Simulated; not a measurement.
**Run report: Ga$_{2}$O$_{3}$, geometry relaxation (part 1 of 2)**

System: Ga$_{2}$O$_{3}$ (C2/m, 10 atoms in the cell).
Method: DFT LDA, scalar-relativistic, plane waves, PAW, no spin polarisation.

The structure derives from a Materials Project entry.

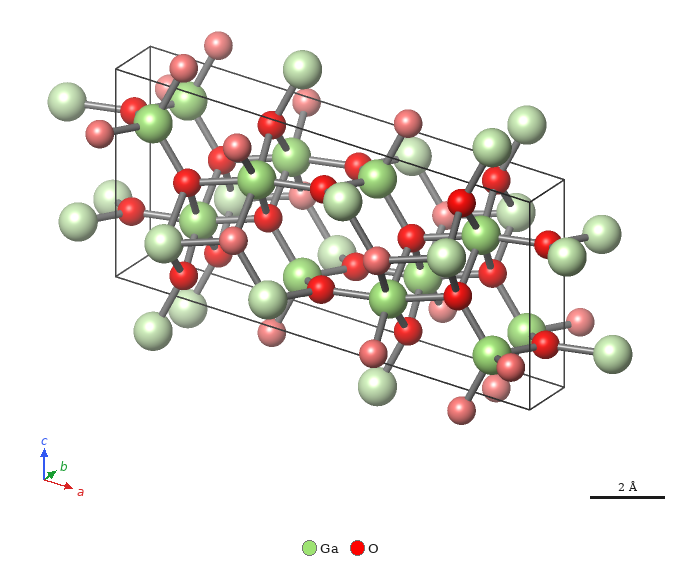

The input geometry (ball-and-stick view of the cell 2 times as large as that of the calculation, set on its symmetry axes, seen slightly off an axis; neighbours outside the cell are drawn fainter).

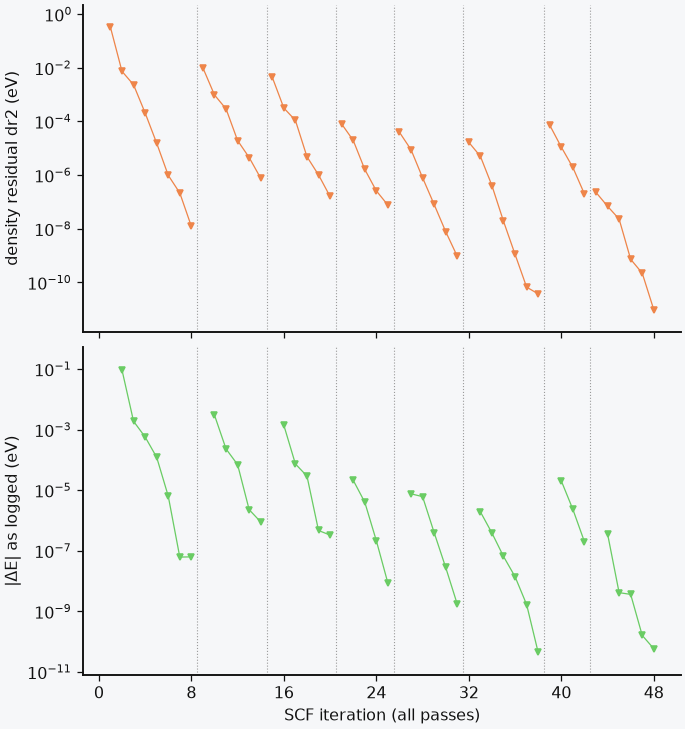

Convergence of the self-consistent field: density residual dr2 and size of the energy change against the SCF iteration. The dotted lines part the SCF passes of the relaxation: geometry steps, rejected trials and re-solves on a re-selected basis. The 8 passes take 4 to 8 iterations each, 48 in all.

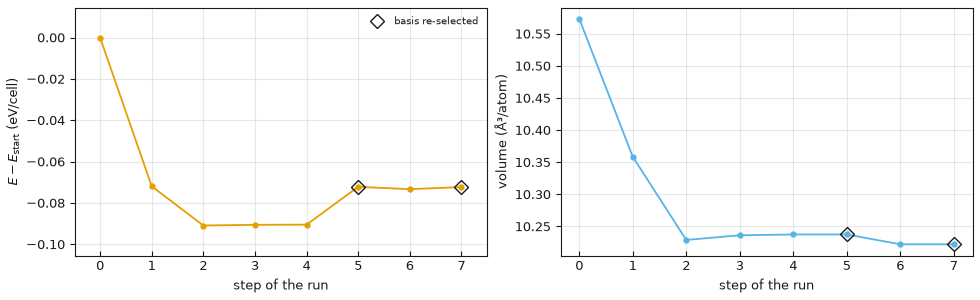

Progress of the relaxation, step by step (the first geometry is step 0 here and step 1 in the log).

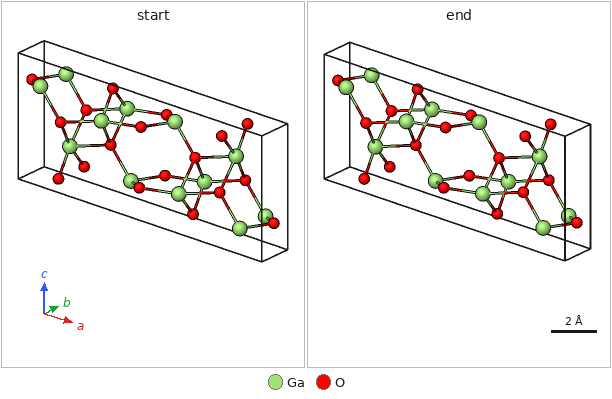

Before (left) and after (right) the relaxation, at one scale (ball-and-stick view of the cell 2 times as large as that of the calculation, set on its symmetry axes, seen slightly off an axis). Over 5 geometry steps the energy falls by 73.3 meV per cell of the calculation. The largest force component goes from 0.12 to 0.00073 eV/Å. Pressure: −6.55 GPa at the start and −0.01 GPa at the end. 1 further SCF at an unchanged geometry re-selected the plane-wave basis for the new cell. The largest moves relative to the cell, 0.014 Å, are those of O9 and O10. By element the largest moves are O 0.014 Å, Ga 0.003 Å. Cell: a 12.280 → 12.135 Å (−1.2 %), b 3.048 → 3.016 Å (−1.0 %), c 5.817 → 5.751 Å (−1.1 %). Volume −3.3 %. Distances before and after: Ga1–O7 2.079 → 2.054 Å, Ga1–O5 1.942 → 1.920 Å, Ga1–O10 1.948 → 1.928 Å, Ga3–O7 1.872 → 1.852 Å. The space group stays C2/m (No. 12). The energy change given includes the shifts at the re-selections in mid-walk, which come without any move. A last SCF at the same geometry on a re-selected plane-wave basis shifts the energy by +1.0 meV per cell of the calculation. (Atoms are counted from 1 in the order of the input.)

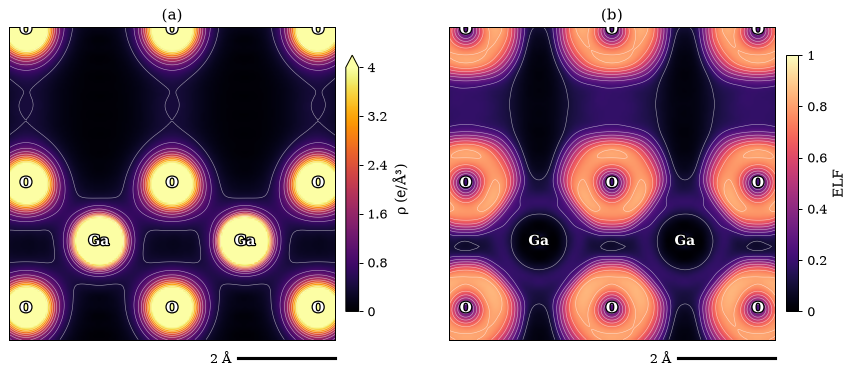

(a) valence pseudo-density; (b) electron localisation function on the (100) plane of the conventional cell. The plane passes through Ga and O nuclei. Ga–O (1.93 Å): ρ is about 0.7 e/Å³ halfway; the ELF is about 0.35 at the midpoint. Ga–O (2.05 Å): ρ is about 0.53 e/Å³ halfway; the ELF is about 0.30 at the midpoint. Away from the nuclei the density in this plane falls to 0.03 e/Å³ at its lowest. The plotted fields are those of the smooth pseudo-waves, so they aren't physical inside the PAW spheres.

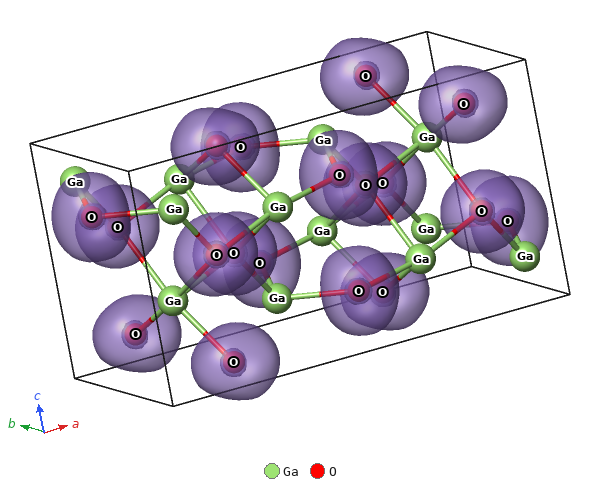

Isosurface of the electron localisation function at 0.6 (purple), seen at an oblique angle. Only the valence region is drawn (cores and ρ < 0.01 e/Å³ removed). Sticks mark near contacts. The outline is the cell set on symmetry axes. Values along some short contacts: Ga–O (1.82 Å): the ELF is about 0.40 at the midpoint. Ga–O (1.92 Å): the ELF is about 0.35 at the midpoint.

These pictures come from the run below.

The input
```yaml
crystal:
  lattice:
    - [6.14023671, -1.52378368, 0.0]
    - [6.14023671, 1.52378368, 0.0]
    - [-1.38413089, 0.0, 5.65034886]
  atoms:
    - { symbol: Ga, position: [0.3411617, 0.3411617, 0.68526966] }
    - { symbol: Ga, position: [0.6588383, 0.6588383, 0.31473034] }
    - { symbol: Ga, position: [0.9095256, 0.9095256, 0.205214] }
    - { symbol: Ga, position: [0.0904744, 0.0904744, 0.794786] }
    - { symbol: O, position: [0.50353087, 0.50353087, 0.74333591] }
    - { symbol: O, position: [0.49646913, 0.49646913, 0.25666409] }
    - { symbol: O, position: [0.82662894, 0.82662894, 0.43676984] }
    - { symbol: O, position: [0.17337106, 0.17337106, 0.56323016] }
    - { symbol: O, position: [0.16450498, 0.16450498, 0.10915408] }
    - { symbol: O, position: [0.83549502, 0.83549502, 0.89084592] }
basis:
  ecutwfc: 420
kpoints:
  mp_grid: { grid: [10, 10, 6] }
hamiltonian:
  xc: lda
scf:
  occupations: { method: gaussian, width: 0.02 }
output:
  forces: true
  stress: true
  eigenvalues: true
  write_density: true
  write_potential: true
  elf: true
  volumetric_format: npy
relax:
  adjacent_minimum: "off"
  f_tol: 0.005
  max_steps: 80
  cell: { stress_tol: 0.05 }
```

Command:
```bash
dft run input.yaml --threads 4 --pin off --max-ram 8192MiB --backend cpu --events-out ev --progress --plain --runs-dir out
```

What the program printed
```
basis.fft_grid_basis auto: the FFT boxes are laid along the combinations [[1, -1, 0], [0, 1, 0], [0, 0, 1]] of the cell's own vectors, 3.048, 6.326 and 5.817 Å long. The dense box has 24×45×40 points. Along the cell's own vectors, as sized, it would have 45×45×40, 1.88 times as many. Of the 4 symmetry operations that the crystal satisfies within crystal.symmetry.tolerance (time reversal apart; of a slab, those that keep its plane) the dense box along the cell's own vectors carries 4, and the one as laid loses 2 of those. basis.fft_grid_basis: typed keeps the cell's own vectors: state it where this run's energies or levels are differenced outside the engine with another run's, or held beside a run that keeps those vectors. Those combinations have planes normal to reciprocal vector 3, as the cell's own vectors have. Each planar average written beside output.write_density, output.write_potential has a row for each plane of the box: 40. The volumetric files lie along those combinations, not along the cell's own vectors: a cube or XSF file states them, and fields.json those of NumPy files.
Engine: dft, x86_64-unknown-linux-gnu
Pseudopotentials: kind: paw
Pseudopotential: Ga, paw, valence charge 13, recommended cutoff 420 eV (normal), Ga.paw
Pseudopotential: O, paw, valence charge 6, recommended cutoff 420 eV (normal), O.paw
Functional definition: SPW92
  exchange = slater_x
  correlation = pw_c
Crystal: 10 atoms, lattice volume = 105.734 Å³
Basis set: ecut = 420 eV, 2047 PW (Γ), FFT grids on a1−a2, a2, a3
Bands: 54, of which v1, the nominal top of the filled ones, is band 44 counted from 1 (43 counted from 0)
Symmetry: 4 space group operations
Space group: C2/m (ITA 12), of the structure as read, at distance tolerance 4.7e-5 Å
k-points: 172 of 600
Non-local potential: Ga, projectors of the file, l = 0: 2, l = 1: 2, l = 2: 3, l = 3: 1
Non-local potential: O, projectors of the file, l = 0: 2, l = 1: 2, l = 2: 1
PAW form: soft (Blöchl's): semilocal exchange-correlation on the pseudo side does not see the compensation charge
PAW frozen core: Ga, regenerated for the run's functional, and the local potential with it (the file was generated under x = pbe(κ = 0.804, μ = 0.2195149727645171), c = pbe(β = 0.06672455060314922))
PAW frozen core: O, regenerated for the run's functional, and the local potential with it (the file was generated under x = pbe(κ = 0.804, μ = 0.2195149727645171), c = pbe(β = 0.06672455060314922))
PAW one-centre angular grid: Ga, 590 points (default); XC on 64 Gauss nodes
PAW one-centre angular grid: O, 110 points (default); XC on 64 Gauss nodes
Initial density: superposition of atomic densities (neutral atoms: chi_scale 0, normalization atom), corrected by the library's trained network
Initial wavefunctions: pseudopotential atomic-orbital guess
Functional: x = slater, c = lda
SCF iter   1: F=—  HF=-18163.927225 eV  |F-HF|=—  |Δ(HF+E_count)|=         —  Δρ=1.92e-2  dr2=3.24e-1  ethr=1.77e-3  ⟨swp⟩=6.1  Hψ=34128  notcnv=0  defer=27
preconditioner: auto → Resta (q_TF=auto, 2.646 Å⁻¹)  ε∞=4.8  [insulator: Δε(μ)=2.005 eV  Ē_g=17.487 eV  σ=0.020 eV  W_gap=1.00  n_scr=34 (ndim 8)  ℏωp=33.9 eV  f_vac=0.015  D(μ)=0.00/eV (n_scr^D=0)  ε∞_Penn≈4.8]
SCF iter   2: F=—  HF=-18163.834095 eV  |F-HF|=—  |Δ(HF+E_count)|=   9.31e-2  Δρ=4.13e-3  dr2=7.34e-3  ethr=3.68e-4  ⟨swp⟩=2.0  Hψ=14112  notcnv=0  defer=683
SCF iter   3: F=—  HF=-18163.832215 eV  |F-HF|=—  |Δ(HF+E_count)|=   1.88e-3  Δρ=2.02e-3  dr2=2.31e-3  ethr=8.34e-6  ⟨swp⟩=2.4  Hψ=13820  notcnv=0  defer=683
SCF iter   4: F=—  HF=-18163.831642 eV  |F-HF|=—  |Δ(HF+E_count)|=   5.73e-4  Δρ=5.33e-4  dr2=2.07e-4  ethr=2.63e-6  ⟨swp⟩=3.0  Hψ=18247  notcnv=0  defer=683
SCF iter   5: F=—  HF=-18163.831521 eV  |F-HF|=—  |Δ(HF+E_count)|=   1.22e-4  Δρ=1.43e-4  dr2=1.54e-5  ethr=2.35e-7  ⟨swp⟩=2.0  Hψ=15367  notcnv=0  defer=683
SCF iter   6: F=—  HF=-18163.831527 eV  |F-HF|=—  |Δ(HF+E_count)|=   6.39e-6  Δρ=3.41e-5  dr2=9.75e-7  ethr=1.76e-8  ⟨swp⟩=3.0  Hψ=16210  notcnv=0  defer=683
SCF iter   7: F=—  HF=-18163.831527 eV  |F-HF|=—  |Δ(HF+E_count)|=   6.17e-8  Δρ=1.54e-5  dr2=2.14e-7  ethr=1.14e-10  ⟨swp⟩=13.8  Hψ=67701  notcnv=0
SCF iter   8: F=-18163.831527 eV  HF=-18163.831527 eV  |F-HF|=3.57e-10  |Δ(HF+E_count)|=   6.27e-8  Δρ=3.67e-6  dr2=1.22e-8  ethr=1.14e-10  ⟨swp⟩=7.9  Hψ=55417  notcnv=0
SCF 1 converged in 8 iterations: F = -18163.831527 eV  dr2 = 1.22e-8
  greatest PAW one-centre occupation: 0.998 electrons in one spin orbital (limit 2), on the Ga atom at site 1 (counted from 0), in its partial waves of l = 2
relax step   1: F+E_penalty+E_count = -18163.83152690 eV  Δ(F+E_penalty+E_count) = +0.000e0 eV  max|allowed force component| = 1.238e-1 eV/Å  Δτ_max = 0.0000 Å  P = -6.552 GPa  Ω = 105.734 Å³  (8 SCF iters, dr2 threshold 1.00e-7 eV, accepted)
Crystal: 10 atoms, lattice volume = 103.585 Å³
Basis set: ecut = 420 eV, 2017 PW (Γ), FFT grids on a1−a2, a2, a3
Initial density: handed on by an earlier stage of this run
Initial wavefunctions: those handed on with the density
iter 1 solved again at ethr=1.08e-5 eV; its pass at ethr=3.10e-3 eV (dr2=9.52e-3 eV) is discarded
SCF iter   1: F=—  HF=-18163.906774 eV  |F-HF|=—  |Δ(HF+E_count)|=         —  Δρ=3.72e-3  dr2=9.87e-3  ethr=1.08e-5  ⟨swp⟩=2.8  Hψ=41231  notcnv=0
preconditioner: auto → Resta (q_TF=auto, 2.655 Å⁻¹)  ε∞=4.7  [insulator: Δε(μ)=2.389 eV  Ē_g=17.730 eV  σ=0.020 eV  W_gap=1.00  n_scr=34 (ndim 8)  ℏωp=34.2 eV  f_vac=0.006  D(μ)=0.00/eV (n_scr^D=0)  ε∞_Penn≈4.7]
SCF iter   2: F=—  HF=-18163.903765 eV  |F-HF|=—  |Δ(HF+E_count)|=   3.01e-3  Δρ=1.26e-3  dr2=9.66e-4  ethr=1.08e-5  ⟨swp⟩=2.3  Hψ=18129  notcnv=0
SCF iter   3: F=—  HF=-18163.903535 eV  |F-HF|=—  |Δ(HF+E_count)|=   2.30e-4  Δρ=5.89e-4  dr2=2.92e-4  ethr=1.10e-6  ⟨swp⟩=1.0  Hψ=9288  notcnv=0
SCF iter   4: F=—  HF=-18163.903465 eV  |F-HF|=—  |Δ(HF+E_count)|=   6.98e-5  Δρ=1.62e-4  dr2=1.93e-5  ethr=3.32e-7  ⟨swp⟩=2.9  Hψ=18347  notcnv=0
SCF iter   5: F=—  HF=-18163.903463 eV  |F-HF|=—  |Δ(HF+E_count)|=   2.27e-6  Δρ=7.40e-5  dr2=4.49e-6  ethr=2.19e-8  ⟨swp⟩=2.0  Hψ=16563  notcnv=0
SCF iter   6: F=-18163.903461 eV  HF=-18163.903462 eV  |F-HF|=5.57e-7  |Δ(HF+E_count)|=   8.92e-7  Δρ=3.05e-5  dr2=7.58e-7  ethr=1.14e-9  ⟨swp⟩=6.8  Hψ=66263  notcnv=0
the search or the solves at the SCF's close seem to have found levels that the self-consistency loop had missed (the run counts 2). By its estimate they hold under 1e-12 electrons; where the run keeps them, the occupations were computed again with them
SCF 2 converged in 6 iterations: F = -18163.903461 eV  dr2 = 7.58e-7
relax step   2: F+E_penalty+E_count = -18163.90346141 eV  Δ(F+E_penalty+E_count) = -7.193e-2 eV  max|allowed force component| = 9.099e-2 eV/Å  Δτ_max = 0.0150 Å  P = -2.631 GPa  Ω = 103.585 Å³  energy of the carried Pulay correction = +1.370e-2 eV  (6 SCF iters, dr2 threshold 1.00e-6 eV, accepted)
Crystal: 10 atoms, lattice volume = 102.290 Å³
Basis set: ecut = 420 eV, 1993 PW (Γ), FFT grids on a1−a2, a2, a3
iter 1 solved again at ethr=5.28e-6 eV; its pass at ethr=3.10e-3 eV (dr2=4.65e-3 eV) is discarded
SCF iter   1: F=—  HF=-18163.923924 eV  |F-HF|=—  |Δ(HF+E_count)|=         —  Δρ=2.37e-3  dr2=4.40e-3  ethr=5.28e-6  ⟨swp⟩=2.1  Hψ=38225  notcnv=0
preconditioner: auto → Resta (q_TF=auto, 2.661 Å⁻¹)  ε∞=4.7  [insulator: Δε(μ)=2.504 eV  Ē_g=17.832 eV  σ=0.020 eV  W_gap=1.00  n_scr=34 (ndim 8)  ℏωp=34.4 eV  f_vac=0.006  D(μ)=0.00/eV (n_scr^D=0)  ε∞_Penn≈4.7]
SCF iter   2: F=—  HF=-18163.922535 eV  |F-HF|=—  |Δ(HF+E_count)|=   1.39e-3  Δρ=6.23e-4  dr2=3.14e-4  ethr=5.00e-6  ⟨swp⟩=2.3  Hψ=18299  notcnv=0
SCF iter   3: F=—  HF=-18163.922461 eV  |F-HF|=—  |Δ(HF+E_count)|=   7.34e-5  Δρ=3.35e-4  dr2=1.09e-4  ethr=3.57e-7  ⟨swp⟩=1.0  Hψ=9288  notcnv=0
SCF iter   4: F=—  HF=-18163.922432 eV  |F-HF|=—  |Δ(HF+E_count)|=   2.92e-5  Δρ=8.19e-5  dr2=4.81e-6  ethr=1.24e-7  ⟨swp⟩=3.0  Hψ=18731  notcnv=0
SCF iter   5: F=—  HF=-18163.922432 eV  |F-HF|=—  |Δ(HF+E_count)|=   4.66e-7  Δρ=3.61e-5  dr2=1.01e-6  ethr=1.14e-9  ⟨swp⟩=11.0  Hψ=82500  notcnv=0
SCF iter   6: F=-18163.922431 eV  HF=-18163.922431 eV  |F-HF|=1.30e-7  |Δ(HF+E_count)|=   3.28e-7  Δρ=1.45e-5  dr2=1.58e-7  ethr=1.14e-9  ⟨swp⟩=8.7  Hψ=64338  notcnv=0
SCF 3 converged in 6 iterations: F = -18163.922431 eV  dr2 = 1.58e-7
relax step   3: F+E_penalty+E_count = -18163.92243132 eV  Δ(F+E_penalty+E_count) = -1.897e-2 eV  max|allowed force component| = 1.725e-2 eV/Å  Δτ_max = 0.0038 Å  P = +0.109 GPa  Ω = 102.290 Å³  energy of the carried Pulay correction = +2.209e-2 eV  (6 SCF iters, dr2 threshold 1.00e-6 eV, accepted)
Crystal: 10 atoms, lattice volume = 102.362 Å³
iter 1 solved again at ethr=9.02e-8 eV; its pass at ethr=3.10e-3 eV (dr2=7.94e-5 eV) is discarded
SCF iter   1: F=—  HF=-18163.922116 eV  |F-HF|=—  |Δ(HF+E_count)|=         —  Δρ=5.03e-4  dr2=7.98e-5  ethr=9.02e-8  ⟨swp⟩=2.8  Hψ=35766  notcnv=0
preconditioner: auto → Resta (q_TF=auto, 2.660 Å⁻¹)  ε∞=4.7  [insulator: Δε(μ)=2.486 eV  Ē_g=17.806 eV  σ=0.020 eV  W_gap=1.00  n_scr=34 (ndim 8)  ℏωp=34.4 eV  f_vac=0.007  D(μ)=0.00/eV (n_scr^D=0)  ε∞_Penn≈4.7]
SCF iter   2: F=—  HF=-18163.922095 eV  |F-HF|=—  |Δ(HF+E_count)|=   2.13e-5  Δρ=2.46e-4  dr2=1.96e-5  ethr=9.02e-8  ⟨swp⟩=2.0  Hψ=15493  notcnv=0
SCF iter   3: F=—  HF=-18163.922091 eV  |F-HF|=—  |Δ(HF+E_count)|=   4.01e-6  Δρ=4.54e-5  dr2=1.62e-6  ethr=2.23e-8  ⟨swp⟩=2.6  Hψ=17920  notcnv=0
SCF iter   4: F=—  HF=-18163.922091 eV  |F-HF|=—  |Δ(HF+E_count)|=   2.15e-7  Δρ=1.57e-5  dr2=2.57e-7  ethr=1.84e-9  ⟨swp⟩=2.0  Hψ=16331  notcnv=0
SCF iter   5: F=-18163.922091 eV  HF=-18163.922091 eV  |F-HF|=5.99e-8  |Δ(HF+E_count)|=   8.54e-9  Δρ=1.01e-5  dr2=7.56e-8  ethr=1.25e-10  ⟨swp⟩=9.0  Hψ=56524  notcnv=0
SCF 4 converged in 5 iterations: F = -18163.922091 eV  dr2 = 7.56e-8
relax step   4: F+E_penalty+E_count = -18163.92209070 eV  Δ(F+E_penalty+E_count) = +3.406e-4 eV  max|allowed force component| = 5.326e-3 eV/Å  Δτ_max = 0.0028 Å  P = +0.001 GPa  Ω = 102.362 Å³  energy of the carried Pulay correction = +2.162e-2 eV  (5 SCF iters, dr2 threshold 1.10e-7 eV, accepted)
Crystal: 10 atoms, lattice volume = 102.375 Å³
iter 1 solved again at ethr=4.45e-8 eV; its pass at ethr=3.10e-3 eV (dr2=3.92e-5 eV) is discarded
SCF iter   1: F=—  HF=-18163.922033 eV  |F-HF|=—  |Δ(HF+E_count)|=         —  Δρ=3.47e-4  dr2=3.92e-5  ethr=4.45e-8  ⟨swp⟩=2.0  Hψ=28347  notcnv=0
preconditioner: auto → Resta (q_TF=auto, 2.660 Å⁻¹)  ε∞=4.7  [insulator: Δε(μ)=2.487 eV  Ē_g=17.806 eV  σ=0.020 eV  W_gap=1.00  n_scr=34 (ndim 8)  ℏωp=34.4 eV  f_vac=0.007  D(μ)=0.00/eV (n_scr^D=0)  ε∞_Penn≈4.7]
SCF iter   2: F=—  HF=-18163.922026 eV  |F-HF|=—  |Δ(HF+E_count)|=   7.56e-6  Δρ=1.67e-4  dr2=8.82e-6  ethr=4.45e-8  ⟨swp⟩=2.5  Hψ=12824  notcnv=0
SCF iter   3: F=—  HF=-18163.922020 eV  |F-HF|=—  |Δ(HF+E_count)|=   6.12e-6  Δρ=3.27e-5  dr2=7.92e-7  ethr=1.00e-8  ⟨swp⟩=2.2  Hψ=14990  notcnv=0
SCF iter   4: F=—  HF=-18163.922019 eV  |F-HF|=—  |Δ(HF+E_count)|=   3.98e-7  Δρ=8.86e-6  dr2=7.98e-8  ethr=9.00e-10  ⟨swp⟩=2.1  Hψ=16305  notcnv=0
SCF iter   5: F=—  HF=-18163.922019 eV  |F-HF|=—  |Δ(HF+E_count)|=   2.81e-8  Δρ=2.95e-6  dr2=7.76e-9  ethr=9.07e-11  ⟨swp⟩=2.0  Hψ=12323  notcnv=0
SCF iter   6: F=-18163.922019 eV  HF=-18163.922019 eV  |F-HF|=6.88e-10  |Δ(HF+E_count)|=   1.72e-9  Δρ=9.40e-7  dr2=9.33e-10  ethr=2.01e-12  ⟨swp⟩=7.0  Hψ=48847  notcnv=0
SCF 5 converged in 6 iterations: F = -18163.922019 eV  dr2 = 9.33e-10
relax step   5: F+E_penalty+E_count = -18163.92201943 eV  Δ(F+E_penalty+E_count) = +7.128e-5 eV  max|allowed force component| = 4.323e-3 eV/Å  Δτ_max = 0.0014 Å  P = +0.000 GPa  Ω = 102.375 Å³  energy of the carried Pulay correction = +2.154e-2 eV  (6 SCF iters, dr2 threshold 1.77e-9 eV, accepted)
Initial wavefunctions: pseudopotential atomic-orbital guess (no wavefunctions were taken with the density)
iter 1 solved again at ethr=3.14e-8 eV; its pass at ethr=3.10e-3 eV (dr2=2.77e-5 eV) is discarded
```

The LDA cell relaxation behind this (10 atoms in its input) took 4.8 min on 4 threads of AMD EPYC (Zen 3), with a peak memory of 1 GiB. The host was shared with other jobs. The program was a development build.
